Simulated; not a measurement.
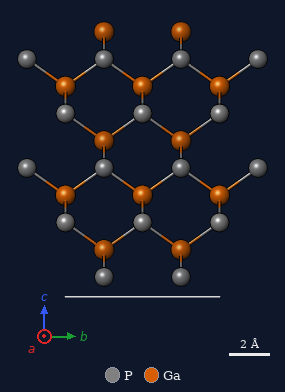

A slab of composition GaP (cut from the F-43m phase), before the relaxation. The picture is a ball-and-stick view of the 1 × 2 repeat of the cell, outlined in the plane, without the vacuum, seen along the a axis.

Case: (1 0 0) slab, atoms relaxed. The slab is the (1 0 0) face of GaP.

The calculation used DFT PBE, scalar-relativistic, plane waves, PAW.

Input
```yaml
crystal:
  lattice:
    - [3.8926748906, 0.0, 0.0]
    - [0.0, 3.8926748906, 0.0]
    - [0.0, 0.0, 27.3864156544]
  atoms:
    - { symbol: P, position: [0.0, 0.5, 0.273858401] }
    - { symbol: Ga, position: [0.5, 0.5, 0.3241120897] }
    - { symbol: P, position: [0.5, 0.0, 0.3743657783] }
    - { symbol: Ga, position: [0.0, 0.0, 0.424619467] }
    - { symbol: P, position: [0.0, 0.5, 0.4748731557] }
    - { symbol: Ga, position: [0.5, 0.5, 0.5251268443] }
    - { symbol: P, position: [0.5, 0.0, 0.575380533] }
    - { symbol: Ga, position: [0.0, 0.0, 0.6256342217] }
    - { symbol: P, position: [0.0, 0.5, 0.6758879103] }
    - { symbol: Ga, position: [0.5, 0.5, 0.726141599] }
basis:
  ecutwfc: 420
kpoints:
  mp_grid: { grid: [7, 7, 1] }
hamiltonian:
  xc: pbe
scf:
  occupations: { method: gaussian, width: 0.05 }
output:
  forces: true
  eigenvalues: true
  write_density: true
  write_potential: true
  elf: true
  volumetric_format: npy
relax:
  adjacent_minimum: "off"
  f_tol: 0.02
  max_steps: 60
efield:
  axis: 3
  dipole_correction: true
  ramp_width: 0.04
```

Run as
```bash
dft run input.yaml --threads 1 --pin off --max-ram 2560MiB --backend cpu --events-out ev --progress --plain --runs-dir out
```

What does the optimiser find from here?

Ga10 moves most relative to the structure's centre: 0.10 Å along the normal (+c). By element the largest moves are Ga 0.10 Å, P 0.02 Å. The lattice vectors keep their values. Among the contacts that change: P9–Ga10 2.384 → 2.449 Å, P1–Ga2 2.384 → 2.350 Å, Ga2–P3 2.384 → 2.412 Å, P3–Ga4 2.384 → 2.363 Å. Among the angles between lasting bonds that change: Ga10–P9–Ga10 109.5° → 105.3°, P9–Ga10–P9 109.5° → 105.3°, Ga2–P1–Ga2 109.5° → 111.8°. The energy falls by 52.3 meV per cell of the calculation in 3 geometry steps. The largest force component goes from 0.6 to 0.0025 eV/Å.

After the run, drawn alike:

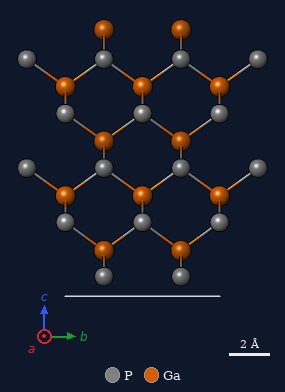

The PBE relaxation behind this (10 atoms in its input) took 2.8 min (wall time) on one thread of Arm Neoverse V2, with a peak memory of 0.66 GiB. The host was shared, and the program was a development build.
